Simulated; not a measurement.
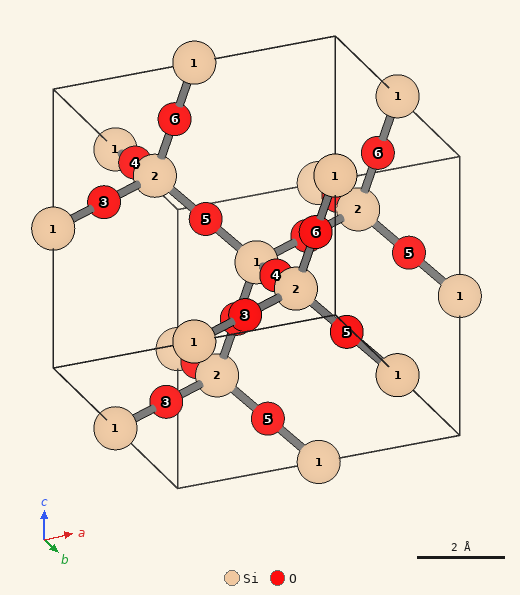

This is a symmetric starting cell of SiO₂. A ball-and-stick model of the conventional cell (4 times the calculation's cell), seen from a free direction. Lengths and directions refer to the drawn axes.

These are results of an electronic-structure code, DFT PBE, scalar-relativistic, plane waves, PAW, not measurements. Settings: plane-wave cutoff 420 eV; k-point mesh 6 × 6 × 6; occupations gaussian; smearing width 0.02 eV; no spin polarisation.

Now this is done to it. All lengths are scaled by +1.7 % (volume +5.2 %), the atoms keeping their fractional coordinates. No relaxation follows. The starting cell wasn't computed here and needn't be at equilibrium, so pressure and forces aren't due to the change alone.

### Predict the response.

The pressure is 15.4 GPa (not all of it need come from the change, since the unchanged cell can be under pressure at this level too). All forces vanish by symmetry. Near-neighbour distances before and after: O–Si 1.542 → 1.568 Å. The space group stays Fd-3m (No. 227).

Drawn alike, the variant:

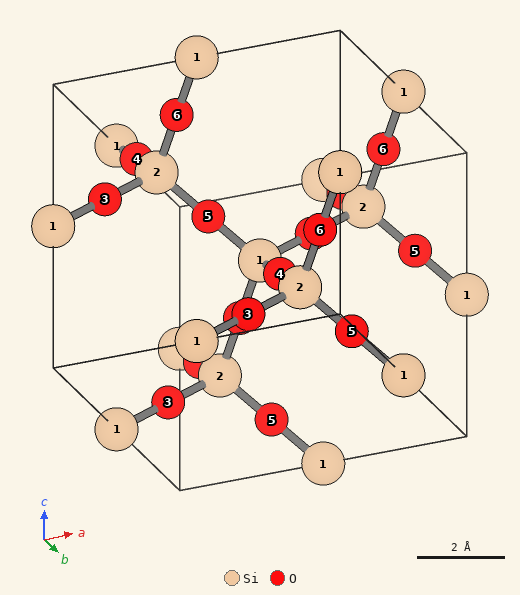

The PBE single point behind this (6 atoms in its input) took 1.4 s of wall time on one thread (processor not recorded). Command: `dft run input.yaml --threads 1 --pin off --max-ram 1331MiB --backend cpu --events-out ev --progress --plain --runs-dir out`. The program was a development build.
